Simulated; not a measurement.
## Single-point calculation of V$_{3}$HNO$_{6}$

System: V$_{3}$HNO$_{6}$ (slab, 11 atoms in the cell).
Method: DFT, PBE, plane waves, PAW, spin-polarised.

The structure derives from an entry of the Crystallography Open Database. Figures and captions count atoms from 1; the log counts them from 0 in places.

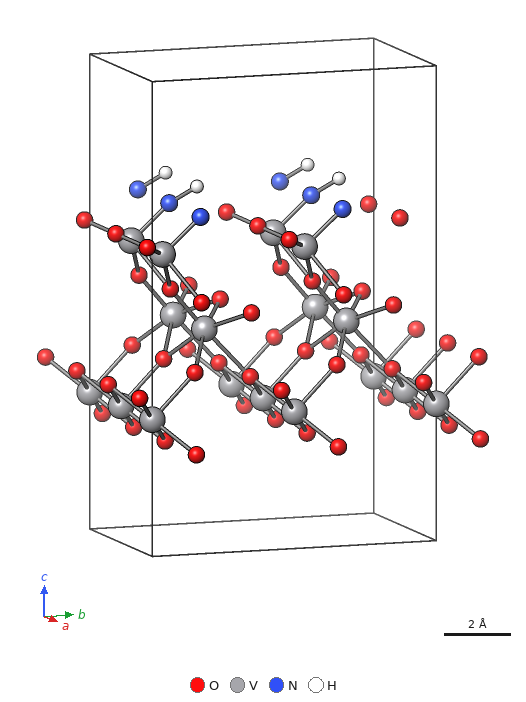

*The structure as given in the input (ball-and-stick view of the 2 × 2 repeat of the cell, with the vacuum cut short, seen slightly off an axis; bonded neighbours outside the cell are drawn too). An atom can appear more than once, as a periodic image.*

## The input
```yaml
crystal:
  lattice:
    - [2.8383342663, 0.0, 0.0]
    - [0.0, 4.5823831875, 0.0]
    - [0.0, 0.0, 26.4171299419]
  atoms:
    - { symbol: O, position: [0.5, 0.2002562345, 0.3217609187] }
    - { symbol: V, position: [0.0, 9.84431e-05, 0.3564400487], spin: 0.97 }
    - { symbol: O, position: [0.5, 0.7999406516, 0.3911191788] }
    - { symbol: O, position: [0.0, 0.2999364691, 0.4085398449] }
    - { symbol: V, position: [0.3999321893, 0.4991970758, 0.4481134975], spin: 1.17 }
    - { symbol: O, position: [-0.0364926981, 0.7063141653, 0.473779042] }
    - { symbol: O, position: [0.4711236906, 0.2436421634, 0.4980543596] }
    - { symbol: V, position: [-0.0312884566, 0.0793072235, 0.5477305231], spin: 0.57 }
    - { symbol: O, position: [0.4640754379, 0.8619952852, 0.5657340287] }
    - { symbol: "N", position: [-0.0102134981, 0.3419877333, 0.5893387263], spin: 2.0 }
    - { symbol: H, position: [0.1571215277, 0.5002586858, 0.6100216006] }
basis:
  ecutwfc: 420
kpoints:
  mp_grid: { grid: [10, 6, 1], shift: [0.5, 0.5, 0.0] }
hamiltonian:
  xc: pbe
scf:
  occupations: { method: gaussian, width: 0.1 }
output:
  forces: true
  eigenvalues: true
magnetization:
  spin_polarized: true
efield:
  axis: 3
  dipole_correction: true
  ramp_width: 0.04
```

Run as:
```bash
dft run input.yaml --threads 4 --pin off --max-ram 10240MiB --backend cpu --events-out ev --progress --plain --runs-dir out
```

## Output
```
Engine: dft, aarch64-unknown-linux-gnu
Pseudopotentials: kind: paw
Pseudopotential: O, paw, valence charge 6, recommended cutoff 420 eV (normal), O.paw
Pseudopotential: V, paw, valence charge 13, recommended cutoff 420 eV (normal), V.paw
Pseudopotential: N, paw, valence charge 5, recommended cutoff 420 eV (normal), N.paw
Pseudopotential: H, paw, valence charge 1, recommended cutoff 420 eV (normal), H.paw
Functional definition: PBE
  parameter kappa = 0.804
  parameter beta = 0.06672455060314922
  exchange = pbe_x(kappa = kappa, mu = beta*pi^2/3)
  correlation = pbe_c(beta = beta)
Crystal: 11 atoms, lattice volume = 343.590 Å³
Basis set: ecut = 420 eV, 6699 PW (Γ), exchange–correlation on 40×64×360 points (8 copies of the dense FFT grid, shifted against one another)
Bands: 54, of which v1, the nominal top of the filled ones, is band 41 counted from 1 (40 counted from 0)
Symmetry: 1 space group operations
k-points: 30 of 60 (time reversal used)
Non-local potential: O, projectors of the file, l = 0: 2, l = 1: 2, l = 2: 1
Non-local potential: V, projectors of the file, l = 0: 3, l = 1: 2, l = 2: 3, l = 3: 1
Non-local potential: N, projectors of the file, l = 0: 2, l = 1: 2, l = 2: 1
Non-local potential: H, projectors of the file, l = 0: 2, l = 1: 1
PAW form: soft (Blöchl's): semilocal exchange-correlation on the pseudo side does not see the compensation charge
PAW one-centre angular grid: O, 110 points (default); XC on 64 Gauss nodes
PAW one-centre angular grid: V, 590 points (default); XC on 64 Gauss nodes
PAW one-centre angular grid: N, 110 points (default); XC on 64 Gauss nodes
PAW one-centre angular grid: H, 110 points (default); XC on 64 Gauss nodes
Initial density: superposition of atomic densities (neutral atoms: chi_scale 0, normalization atom)
Starting moments: Σ|m| = 4.71 μB on 4 of 11 sites
Initial wavefunctions: pseudopotential atomic-orbital guess
Functional: x = pbe(κ = 0.804, μ = 0.2195149727645171), c = pbe(β = 0.06672455060314922)
SCF iter   1: F=—  HF=-12556.136691 eV  |F-HF|=—  |Δ(HF+E_count)|=         —  Δρ=7.30e-2 (↑7.30e-2 ↓6.68e-2)  dr2=5.80e1  dr2_m=2.62e0  M=1.065 μB ∫|m|=1.420 μB  β_m=0.39  ethr=3.10e-3  p=-0.000 e·Å  D=-9.70e-8 V/Å  ΔV_dip=0.00 eV  dr2_dipole=1.79e-2  V_vac-E_F(+/−)=7.24/7.24 eV  ⟨swp⟩=6.6  Hψ=13456  notcnv=0
Mixer restart at iter 1: flushing history
efield: sawtooth ramp at fractional position 0.9459 (placed from the atoms, in the widest stretch of the axis that holds none; the zero of the levels goes with the place), width 0.0400; the density the first Hamiltonian is built on has a dipole p = -0.000 e·Å; the dipole correction subtracts the counter field D = -9.70e-8 V/Å, which shifts the + side's vacuum level by +0.00 eV against the − side's; the planar-averaged density in the ramp window peaks in size at 1.7e-6 e/Å³
preconditioner: auto → LDOS  [metal: Δε(μ)=0.002 eV  Ē_g=11.913 eV  σ=0.100 eV  W_gap=0.01  n_scr=44 (ndim 8)  ℏωp=15.1 eV  f_vac=0.627  D(μ)=5.72/eV (n_scr^D=32)]
spin=Collinear: LDOS preconditioning applied to the charge; magnetization (m = ρ↑ − ρ↓) channel mixes plain (no charge-response kernel on spin).
SCF iter   2: F=—  HF=-12546.723484 eV  |F-HF|=—  |Δ(HF+E_count)|=    9.41e0  Δρ=3.77e-2 (↑3.77e-2 ↓3.50e-2)  dr2=1.52e1  dr2_m=1.07e0  M=1.127 μB ∫|m|=1.446 μB  β_m=0.40  ethr=3.10e-3  p=0.002 e·Å  D=8.65e-4 V/Å  ΔV_dip=-0.02 eV  dr2_dipole=8.04e-2  V_vac-E_F(+/−)=6.26/6.28 eV  ⟨swp⟩=3.0  Hψ=7657  notcnv=0  defer=271
density mixer auto → msr1: a metal under ldos (density of states about μ 1.05 of a free-electron gas's, 44 screened modes)
SCF iter   3: F=—  HF=-12545.238116 eV  |F-HF|=—  |Δ(HF+E_count)|=    1.49e0  Δρ=1.47e-2 (↑1.47e-2 ↓1.36e-2)  dr2=1.86e0  dr2_m=2.41e-1  M=1.002 μB ∫|m|=1.364 μB  β_m=0.48  ethr=3.10e-3  p=0.004 e·Å  D=2.30e-3 V/Å  ΔV_dip=-0.06 eV  dr2_dipole=1.09e-1  V_vac-E_F(+/−)=5.47/5.53 eV  ⟨swp⟩=2.9  Hψ=5952  notcnv=0  defer=292
SCF iter   4: F=—  HF=-12545.272739 eV  |F-HF|=—  |Δ(HF+E_count)|=   3.46e-2  Δρ=6.47e-3 (↑6.47e-3 ↓6.13e-3)  dr2=4.27e-1  dr2_m=3.65e-2  M=1.000 μB ∫|m|=1.379 μB  β_m=0.47  ethr=2.29e-3  p=-0.017 e·Å  D=-9.03e-3 V/Å  ΔV_dip=0.24 eV  dr2_dipole=4.08e-2  V_vac-E_F(+/−)=5.91/5.68 eV  ⟨swp⟩=2.2  Hψ=4322  notcnv=0  defer=349
SCF iter   5: F=—  HF=-12545.327088 eV  |F-HF|=—  |Δ(HF+E_count)|=   5.43e-2  Δρ=2.98e-3 (↑2.98e-3 ↓2.70e-3)  dr2=7.51e-2  dr2_m=7.74e-3  M=1.000 μB ∫|m|=1.382 μB  β_m=0.48  ethr=5.27e-4  p=0.033 e·Å  D=1.74e-2 V/Å  ΔV_dip=-0.46 eV  dr2_dipole=7.86e-4  V_vac-E_F(+/−)=5.28/5.74 eV  ⟨swp⟩=2.0  Hψ=5158  notcnv=0  defer=352
SCF iter   6: F=—  HF=-12545.333955 eV  |F-HF|=—  |Δ(HF+E_count)|=   6.87e-3  Δρ=1.65e-3 (↑1.65e-3 ↓1.29e-3)  dr2=1.63e-2  dr2_m=2.73e-3  M=1.000 μB ∫|m|=1.391 μB  β_m=0.47  ethr=9.28e-5  p=0.033 e·Å  D=1.73e-2 V/Å  ΔV_dip=-0.46 eV  dr2_dipole=1.99e-4  V_vac-E_F(+/−)=5.30/5.76 eV  ⟨swp⟩=2.1  Hψ=5165  notcnv=0  defer=334
SCF iter   7: F=—  HF=-12545.339414 eV  |F-HF|=—  |Δ(HF+E_count)|=         —  Δρ=7.53e-4 (↑7.53e-4 ↓6.30e-4)  dr2=6.27e-4  dr2_m=1.24e-3  M=1.000 μB ∫|m|=1.404 μB  β_m=0.47  ethr=2.01e-5  p=0.034 e·Å  D=1.80e-2 V/Å  ΔV_dip=-0.48 eV  dr2_dipole=4.63e-6  V_vac-E_F(+/−)=5.28/5.76 eV  ⟨swp⟩=2.0  Hψ=4321  notcnv=0  defer=338
SCF iter   8: F=—  HF=-12545.340581 eV  |F-HF|=—  |Δ(HF+E_count)|=   1.17e-3  Δρ=4.50e-4 (↑4.50e-4 ↓3.56e-4)  dr2=3.15e-4  dr2_m=4.45e-4  M=1.000 μB ∫|m|=1.407 μB  β_m=0.74  ethr=7.74e-7  p=0.035 e·Å  D=1.84e-2 V/Å  ΔV_dip=-0.49 eV  dr2_dipole=9.63e-6  V_vac-E_F(+/−)=5.27/5.75 eV  ⟨swp⟩=2.0  Hψ=5216  notcnv=0  defer=338
SCF iter   9: F=—  HF=-12545.340872 eV  |F-HF|=—  |Δ(HF+E_count)|=   2.91e-4  Δρ=9.37e-5 (↑9.37e-5 ↓8.30e-5)  dr2=2.88e-5  dr2_m=1.64e-5  M=1.000 μB ∫|m|=1.412 μB  β_m=0.74  ethr=3.89e-7  p=0.035 e·Å  D=1.82e-2 V/Å  ΔV_dip=-0.48 eV  dr2_dipole=1.26e-8  V_vac-E_F(+/−)=5.26/5.74 eV  ⟨swp⟩=2.0  Hψ=5610  notcnv=0  defer=338
SCF iter  10: F=—  HF=-12545.340880 eV  |F-HF|=—  |Δ(HF+E_count)|=   8.10e-6  Δρ=3.36e-5 (↑3.36e-5 ↓2.22e-5)  dr2=3.14e-6  dr2_m=1.64e-6  M=1.000 μB ∫|m|=1.412 μB  β_m=0.82  ethr=3.56e-8  p=0.035 e·Å  D=1.82e-2 V/Å  ΔV_dip=-0.48 eV  dr2_dipole=2.24e-7  V_vac-E_F(+/−)=5.26/5.74 eV  ⟨swp⟩=2.0  Hψ=5037  notcnv=0  defer=338
SCF iter  11: F=—  HF=-12545.340887 eV  |F-HF|=—  |Δ(HF+E_count)|=   7.22e-6  Δρ=1.66e-5 (↑1.15e-5 ↓1.66e-5)  dr2=2.48e-6  dr2_m=9.93e-8  M=1.000 μB ∫|m|=1.413 μB  β_m=0.69  ethr=3.88e-9  p=0.034 e·Å  D=1.81e-2 V/Å  ΔV_dip=-0.48 eV  dr2_dipole=2.82e-8  V_vac-E_F(+/−)=5.26/5.74 eV  ⟨swp⟩=2.1  Hψ=5461  notcnv=0  defer=338
SCF iter  12: F=—  HF=-12545.340888 eV  |F-HF|=—  |Δ(HF+E_count)|=   1.28e-7  Δρ=7.54e-6 (↑7.54e-6 ↓5.63e-6)  dr2=5.16e-7  dr2_m=3.20e-8  M=1.000 μB ∫|m|=1.413 μB  β_m=0.58  ethr=3.07e-9  p=0.034 e·Å  D=1.81e-2 V/Å  ΔV_dip=-0.48 eV  dr2_dipole=4.14e-13  V_vac-E_F(+/−)=5.26/5.74 eV  ⟨swp⟩=2.0  Hψ=4902  notcnv=0  defer=338
SCF iter  13: F=—  HF=-12545.340888 eV  |F-HF|=—  |Δ(HF+E_count)|=   1.28e-7  Δρ=2.32e-6 (↑2.32e-6 ↓2.01e-6)  dr2=2.48e-8  dr2_m=1.02e-8  M=1.000 μB ∫|m|=1.413 μB  β_m=0.67  ethr=6.37e-10  p=0.034 e·Å  D=1.81e-2 V/Å  ΔV_dip=-0.48 eV  dr2_dipole=2.60e-9  V_vac-E_F(+/−)=5.26/5.74 eV  ⟨swp⟩=2.0  Hψ=4680  notcnv=0  defer=338
SCF iter  14: F=—  HF=-12545.340888 eV  |F-HF|=—  |Δ(HF+E_count)|=   2.66e-8  Δρ=1.08e-6 (↑1.08e-6 ↓7.63e-7)  dr2=8.38e-9  dr2_m=1.77e-9  M=1.000 μB ∫|m|=1.413 μB  β_m=0.67  ethr=3.06e-11  p=0.034 e·Å  D=1.81e-2 V/Å  ΔV_dip=-0.48 eV  dr2_dipole=1.46e-9  V_vac-E_F(+/−)=5.26/5.74 eV  ⟨swp⟩=2.0  Hψ=5132  notcnv=0  defer=338
SCF iter  15: F=-12545.340888 eV  HF=-12545.340888 eV  |F-HF|=7.04e-9  |Δ(HF+E_count)|=   4.09e-8  Δρ=7.61e-7 (↑5.80e-7 ↓7.61e-7)  dr2=8.13e-9  dr2_m=1.62e-10  M=1.000 μB ∫|m|=1.413 μB  ethr=1.04e-11  p=0.034 e·Å  D=1.81e-2 V/Å  ΔV_dip=-0.48 eV  dr2_dipole=2.45e-10  V_vac-E_F(+/−)=5.26/5.74 eV  ⟨swp⟩=9.8  Hψ=12700  notcnv=0
SCF 1 converged in 15 iterations: F = -12545.340888 eV  dr2 = 8.13e-9
  greatest PAW one-centre occupation: 1.000 electrons in one spin orbital (limit 2), on the V atom at site 4 (counted from 0), in its partial waves of l = 0
```

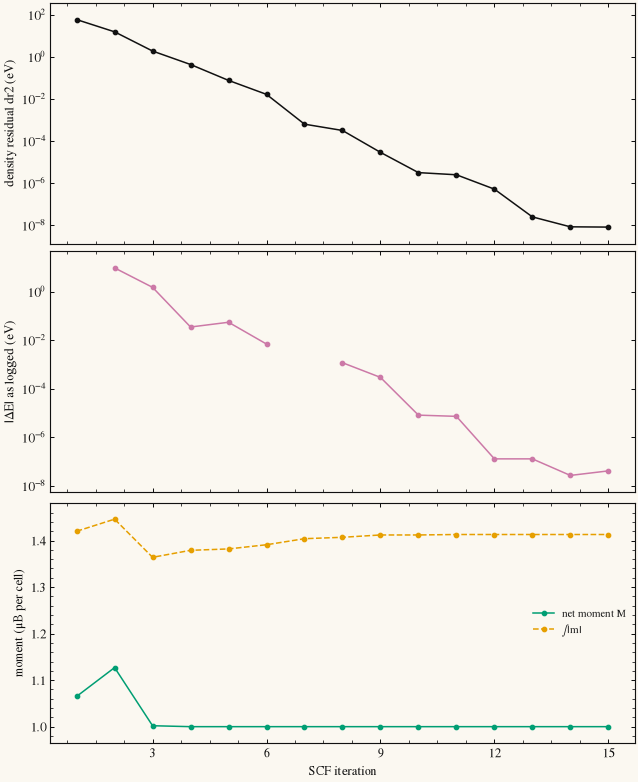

*Convergence of the self-consistent field: density residual dr2, size of the energy change and magnetic moment against the SCF iteration.*

The residual falls at every step. The net moment goes from 1.1 to 1.0 μB per cell.

```
SCF converged after 15 iterations
Magnetization: 1.0000 μB (41.0000 up, 40.0000 down)
Absolute magnetization: 1.4134 μB (∫|ρ↑−ρ↓|, with the PAW one-centre terms)
Spin contamination: 0.0309 ħ² per cell (⟨S²⟩ above its minimum at these occupations)
Per-site moments (μB) at R_I (Å): [(-0.10087452929724432, 0.7928773808552471), (0.7672806074841638, 0.7928773808552471), (-0.047053217227771886, 0.7928773814648203), (-0.029441863393561907, 0.7396510327243921), (0.11899527321778607, 0.7018437120372674), (-0.001919602540076555, 0.7018437120372674), (0.005536696755526792, 0.7324317093197767), (0.003217542799101525, 0.6728495434150535), (-0.0008330668085868615, 0.7372895316934137), (0.00010525670175173509, 0.422709457857742), (2.1234656161454395e-5, 0.422709457857742)]
Free energy (F): -12545.340888 eV
Harris-Foulkes:  -12545.340888 eV  (|F-HF|=7.04e-9)
Internal energy: -12545.328486 eV  (E = F + TS)
E sigma→0 (E₀):  -12545.334687 eV
Entropy (-TS):   -0.012402 eV (-1.127 meV/atom)
Fermi energy:    -0.944358 eV
Dipole field:    D = 0.018102 V/Å  (p = 0.034372 e·Å, saw-weighted, corrected)
Work function:   Φ+ = 5.2609 eV   Φ− = 5.7390 eV
Levels:          The Fermi level and band energies are counted from a zero that moves with the ramp; work functions are not
--- Per-component energies (eV) ---
  E_band       = -1597.208153
  E_kinetic    = 2192.243088
  E_local      = -105629.928996  (includes V_loc(G=0)·N_el)
  E_nonlocal   = 184.953829
  E_hartree    = 51804.252438
  E_xc         = -898.451413
  E_vxc        = -1142.400245  (∫ρ·V_xc dr)
  E_paw        = -4404.026473  (= ΣΔE_a)
  E_vpaw       = -810.916671  (= ΣTr[D̂ρ^β])
  E_aug_tail   = 0.014146  (compensation charges beyond the density's cutoff)
  E_efield     = 0.000311  (sawtooth field / dipole correction)
  E_vefield    = 0.309951  (∫n·V_field dr)
  E_ewald      = 44205.614584
  E_smearing   = -0.012402  (= −TS)
  E_closure    = -0.000000  (closes the sum)
  Σ components = -12545.340888   (vs F -12545.340888, Δ=0.00e0)
--- Forces (eV/Å), atoms counted from 1 ---
  atom   1  O     -0.05122083    -2.63493048     1.16567476
  atom   2  V     -0.01627681     3.50180263     0.24048569
  atom   3  O     -0.06089098    -0.34841919    -1.14079136
  atom   4  O      0.13304824    -0.51066379    -0.26658852
  atom   5  V     -0.00718763    -0.01868639    -0.00607983
  atom   6  O      0.00008981     0.01520244     0.00365390
  atom   7  O      0.00080929    -0.00531998     0.00557008
  atom   8  V      0.00230351     0.00582633    -0.00537985
  atom   9  O     -0.00388595    -0.00767320     0.00512233
  atom  10  N      0.01516464     0.02374461     0.01019880
  atom  11  H     -0.01196038    -0.02085489    -0.01176925
  max |Σ_I F_I| component: 9.67e-5 eV/Å
--- Band table (eV; the first three rows and the last of 60) ---
  k-point 0 ↑: bands = ["-67.1818", "-66.9870", "-65.8631", "-41.0599", "-40.9955", "-40.9270", "-40.8486", "-40.7489", "-40.6555", "-39.7856", "-39.7134", "-39.6319", "-20.5469", "-19.7001", "-19.3892", "-19.1468", "-18.6703", "-18.3562", "-15.2508", "-7.9436", "-7.4569", "-7.0266", "-6.8908", "-6.7951", "-6.4686", "-5.9597", "-5.7638", "-5.4143", "-5.2772", "-4.7848", "-4.5819", "-4.4318", "-4.1166", "-3.9979", "-3.6850", "-3.3405", "-3.1148", "-2.9369", "-1.9999", "-1.7914", "-1.2216", "-0.9377", "-0.4667", "-0.2100", "-0.0821", "0.4231", "0.6250", "0.7012", "1.7007", "1.8947", "2.6651", "2.9256", "3.0711", "3.3516"]
  k-point 1 ↑: bands = ["-67.1818", "-66.9870", "-65.8631", "-41.0603", "-40.9956", "-40.9273", "-40.8485", "-40.7489", "-40.6555", "-39.7861", "-39.7134", "-39.6319", "-20.4229", "-19.6991", "-19.4698", "-19.1893", "-18.6702", "-18.3693", "-15.2807", "-7.8692", "-7.5184", "-7.0265", "-6.8727", "-6.6015", "-6.4522", "-5.9684", "-5.7724", "-5.3652", "-5.1757", "-4.8384", "-4.5285", "-4.3910", "-4.1325", "-4.0560", "-3.8399", "-3.3882", "-3.2386", "-3.0642", "-2.0949", "-1.8564", "-1.2298", "-0.9489", "-0.3312", "-0.2313", "0.0061", "0.4058", "0.6715", "0.7478", "1.6232", "1.9262", "2.6116", "2.8737", "3.0820", "3.3320"]
  k-point 2 ↑: bands = ["-67.1818", "-66.9870", "-65.8631", "-41.0607", "-40.9957", "-40.9276", "-40.8485", "-40.7489", "-40.6555", "-39.7865", "-39.7133", "-39.6319", "-20.2426", "-19.7378", "-19.6016", "-19.1947", "-18.6725", "-18.3822", "-15.3094", "-7.8518", "-7.5256", "-7.0373", "-6.8950", "-6.4948", "-6.1274", "-5.9792", "-5.7750", "-5.3688", "-5.1685", "-4.8449", "-4.5877", "-4.4731", "-4.2253", "-4.0350", "-3.8901", "-3.4215", "-3.3332", "-3.1222", "-2.2572", "-1.8731", "-1.2261", "-0.9564", "-0.3285", "-0.1678", "0.0912", "0.3828", "0.7434", "0.8007", "1.5713", "1.9220", "2.5254", "2.8392", "3.0927", "3.3376"]
  k-point 29 ↓: bands = ["-66.9697", "-65.9418", "-65.8233", "-41.1872", "-40.7794", "-40.7332", "-40.1350", "-40.0235", "-39.7840", "-39.7091", "-39.6494", "-39.5972", "-19.6034", "-19.4436", "-19.2503", "-18.9987", "-18.6012", "-18.4434", "-14.6972", "-7.4085", "-7.3311", "-6.9000", "-6.7942", "-6.7429", "-6.2909", "-5.8686", "-5.6521", "-5.5419", "-5.2002", "-5.1271", "-4.8748", "-4.6766", "-4.2892", "-4.1730", "-4.1070", "-3.9105", "-3.6764", "-3.2983", "-2.7749", "-2.4175", "-0.4784", "-0.2203", "0.0517", "0.3365", "0.3966", "0.7100", "0.8526", "1.1373", "1.5569", "1.8874", "2.0344", "2.8252", "3.1446", "3.3300"]
```

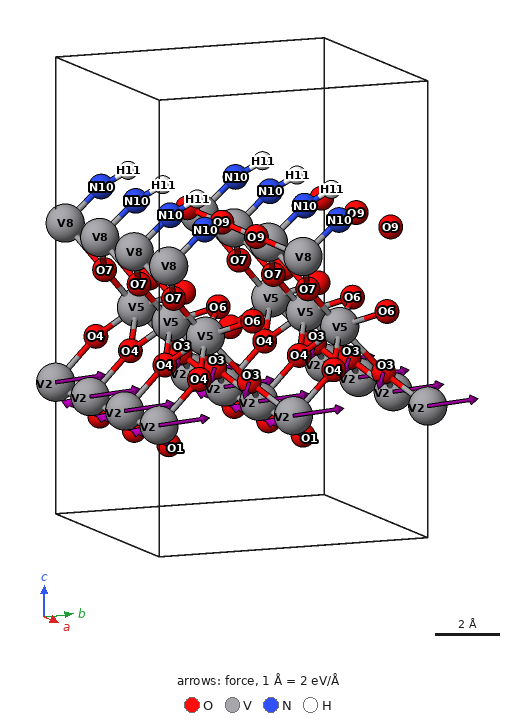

*Forces on the atoms as pink arrows (ball-and-stick view of the 3 × 2 repeat of the cell, with the vacuum cut short, seen slightly off an axis; atoms are numbered from 1 in the order of the input); the smallest are left out.*

The largest act on V2 (3.51 eV/Å); O1 (2.88 eV/Å); O3 (1.19 eV/Å). The geometry is not a stationary point of this energy.

## Key numbers

```csv
quantity,value
outcome,converged
electrons treated,81
free energy,−12545.3409 eV
Fermi energy,−0.944 eV
gap on the k-point mesh,none (metallic)
net moment of the cell,1.00 μB
integrated absolute moment,1.41 μB
largest force (length of the vector),3.510 eV/Å
hardware,"4 threads of Arm Neoverse V2, 24 GiB of memory available, shared host"
wall time,47 s (CPU time 3.1 min)
peak memory,1.2 GiB
```

## Remarks

Settings chosen away from the usual ones: kpoints.mp_grid.shift set to [0.5, 0.5, 0.0]. The program warns: the state was not tested for a lower one.
